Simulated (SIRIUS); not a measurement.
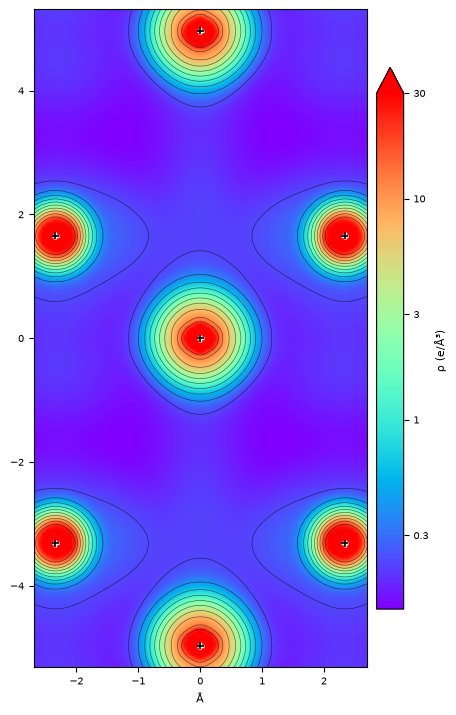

The electron density on a plane through atoms (crosses mark nuclei in the plane).

These are results of Kohn-Sham DFT of a periodic cell, PBEsol, all-electron FP-LAPW in SIRIUS, not measurements.

Candidates:
A. Sb, a = 4.31 Å, b = 4.31 Å, c = 4.51 Å, α = 61.44°, β = 61.44°, γ = 60.00°. Space group P-1.
B. Te, a = 4.45 Å, b = 4.45 Å, c = 5.92 Å, α = 90.00°, β = 90.00°, γ = 120.00°. Space group P3₁21.
C. TiAl, a = 2.87 Å, b = 2.87 Å, c = 4.68 Å, α = 90.00°, β = 90.00°, γ = 120.00°. Space group P-6m2; a cell that goes back to a database of computed crystals (as listed there, or changed since), not necessarily the ambient phase.

> Which candidate gave the map?

Candidate C: TiAl on the (110) plane of the conventional cell, which holds Ti and Al. Ti–Al (2.87 Å): ρ is about 0.2 e/Å³ halfway.

Cost: 3 timed runs behind this (PBEsol single point; inputs of 2 to 3 atoms) took 56 s to 4 min of wall time each, on one thread of Arm Neoverse V2 or Intel Xeon Platinum 8488C (Sapphire Rapids). The hosts were shared with other jobs.
